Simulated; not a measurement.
# Fermi surface of MnGaNi$_{2}$ in space group P4/mmm

The calculation's input:

```yaml
crystal:
  lattice:
    - [3.751495, 0.0, 0.0]
    - [0.0, 3.751495, 0.0]
    - [0.0, 0.0, 3.484531]
  atoms:
    - { symbol: Mn, position: [0.0, 0.0, 0.0], spin: 4.0 }
    - { symbol: Ga, position: [0.5, 0.5, 0.0] }
    - { symbol: Ni, position: [0.0, 0.5, 0.5], spin: 2.0 }
    - { symbol: Ni, position: [0.5, 0.0, 0.5], spin: 2.0 }
basis:
  ecutwfc: 420
kpoints:
  mp_grid: { grid: [10, 10, 12] }
hamiltonian:
  xc: pbe
scf:
  occupations: { method: gaussian, width: 0.05 }
output:
  forces: true
  eigenvalues: true
  eigenstates:
    nscf_kmesh: { grid: [22, 22, 24] }
    top_band: c6
    de_dk: true
    localisation: true
  stress: true
  populations: true
checkpoint:
  write: ck
  compress: false
  write_wavefunctions: false
  write_every: 100000
magnetization:
  spin_polarized: true
```

Run with:

```sh
dft run input.yaml --threads 1 --pin off --max-ram 3072MiB --backend cpu --events-out ev --progress --plain --runs-dir out
```

All numbers here come from DFT PBE, scalar-relativistic, plane waves, PAW; levels and slopes on a dense k mesh at the converged density. Collinear spin polarisation. The levels come from a k mesh of 22×22×24 points. Cell and positions as given, without relaxation. The cell comes from a database of computed structures, not from a measurement.

Part 1: The sheets

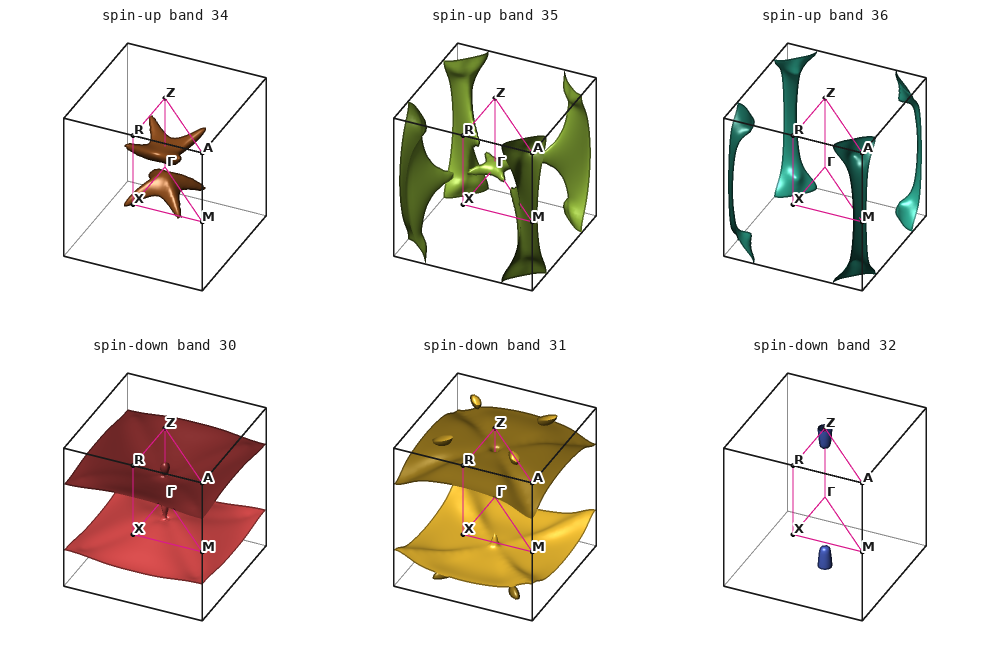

The figure shows the computed Fermi surface of this crystal. Each panel holds one band. The brighter face of a sheet looks towards empty states.

**Summarise the topology of this Fermi surface.**

Six bands cross the Fermi level; this is a three-dimensional metal.

Spin-up band 34: two hole pockets on the Γ–Z line (each 0.67 % of the zone).
Spin-up band 35: one electron pocket centred at Γ (0.23 % of the zone) and one open electron tube parallel to Γ–Z.
Spin-up band 36: one open electron tube parallel to Γ–Z.
Spin-down band 30: one electron pocket centred at Γ, no more than about three mesh steps wide (0.06 % of the zone), open, warped sheets that part slabs of filled states from slabs of empty ones and specks under 0.04 % of the zone, which the mesh doesn't resolve and which may come from the interpolation.
Spin-down band 31: four hole pockets on the A–Z line, no more than about three mesh steps wide (each 0.05 % of the zone), only 50 meV deep and open, warped sheets that part slabs of filled states from slabs of empty ones.
Spin-down band 32: one electron pocket centred at Z (0.17 % of the zone).
A pocket cut by a face of the zone is counted once with the part on the opposite face.
The shape of the surface of spin-up band 35, spin-down band 30 and spin-down band 31 changes its kind within 0.04 eV of this level, so small parts may appear, vanish, join or separate.

Part 2: The two spins

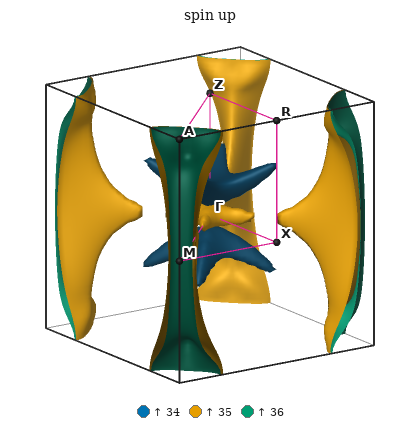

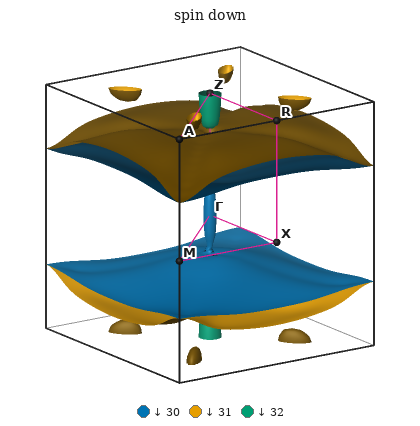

Spin-resolved Fermi surfaces of this crystal; the net moment is 4.3 μB per cell, and spin up is the majority channel.

**How do the two spin channels differ at the Fermi level?**

Spin up has three and spin down three bands crossing, with 0.57 and 1.0 states/eV per cell, so (N↑ − N↓)/(N↑ + N↓) = −0.29.

Part 3: Weight on the atoms

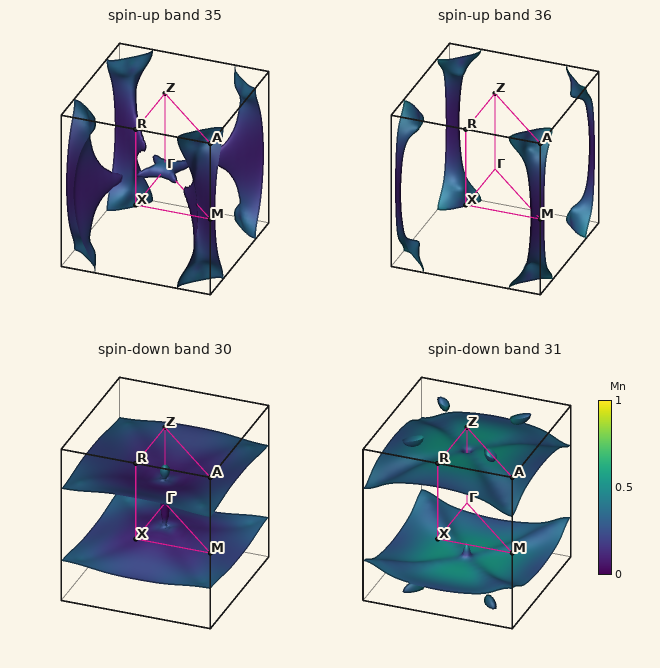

Fermi surface of this crystal (the four sheets of greatest area among six bands), coloured by the weight of the states on Mn (Voronoi cells).

**How much Mn character do the sheets have, and what else?**

Spin-up band 35: Ni (69 %), Mn (19 %) and Ga (12 %). Spin-up band 36: Ni (62 %), Mn (27 %) and Ga (10 %). Spin-down band 30: Ni (65 %), Mn (24 %) and Ga (11 %). Spin-down band 31: Ni (55 %) and Mn (39 %).

Part 4: Speeds

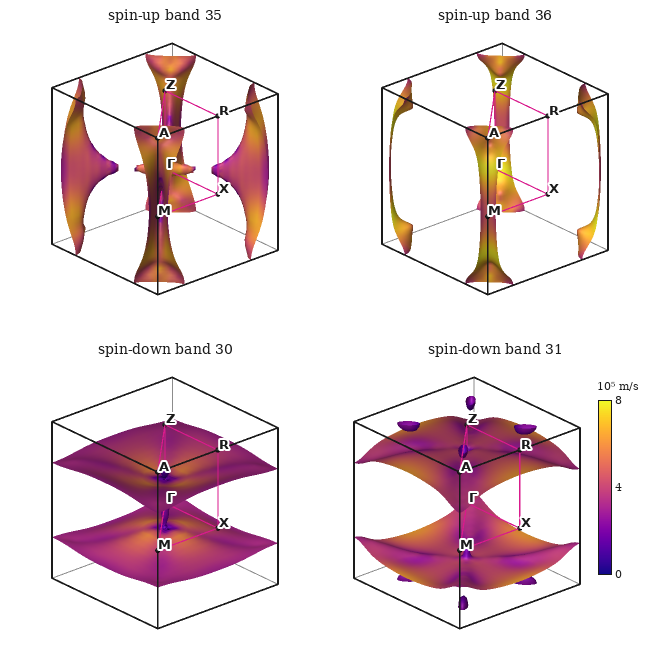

Fermi surface of this crystal (the four sheets of greatest area among six bands), coloured by the Fermi speed.

**Give the range and mean of the Fermi speed for each band.**

Spin-up band 35: 3.0 to 6.6 × 10⁵ m/s over most of the sheet, 4.8 × 10⁵ m/s on average over states. Spin-up band 36: 4.4 to 7.8 × 10⁵ m/s over most of the sheet, 6.0 × 10⁵ m/s on average over states. Spin-down band 30: 2.3 to 5.3 × 10⁵ m/s over most of the sheet, 3.5 × 10⁵ m/s on average over states. Spin-down band 31: 2.1 to 5.8 × 10⁵ m/s over most of the sheet, 3.7 × 10⁵ m/s on average over states.

Part 5: Cuts and bands

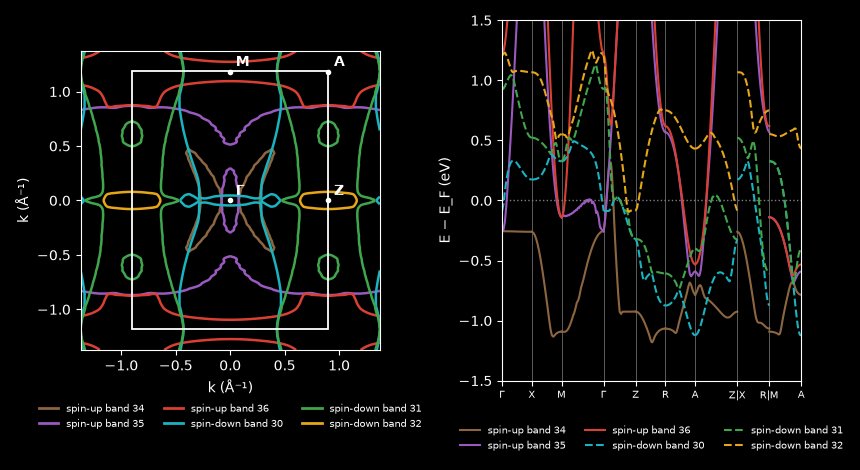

This crystal: cut through the Fermi surface in the plane through Γ, Z and M, and the bands that cross the Fermi level.

**For each band, read its level at the labelled points (eV from the Fermi level).**

```tsv
band	Γ	Z	M	A	R	X
spin-up band 34	−0.26	−0.93	−1.09	−0.79	−1.07	−0.26
spin-up band 35	−0.26	above	−0.14	−0.59	+0.57	above
spin-up band 36	+1.22	above	−0.14	−0.53	+0.62	above
spin-down band 30	−0.09	−0.32	+0.33	−1.12	−0.88	+0.17
spin-down band 31	+0.92	−0.32	+0.33	−0.40	−0.61	+0.52
spin-down band 32	+1.21	−0.09	+0.55	+0.43	+0.75	+1.07
```

Negative values are filled states; "above" and "below" lie outside the plotted window.

The run ends with a net moment of 4.3 μB a cell, the order reached from its starting moments, not necessarily the lowest. Necks and pockets thinner than about two mesh steps aren't resolved, so separate pockets may in truth be joined.

Cost: 4.1 min on 1 thread of Arm Neoverse V1, with other jobs on the host, peak memory 1.6 GiB.
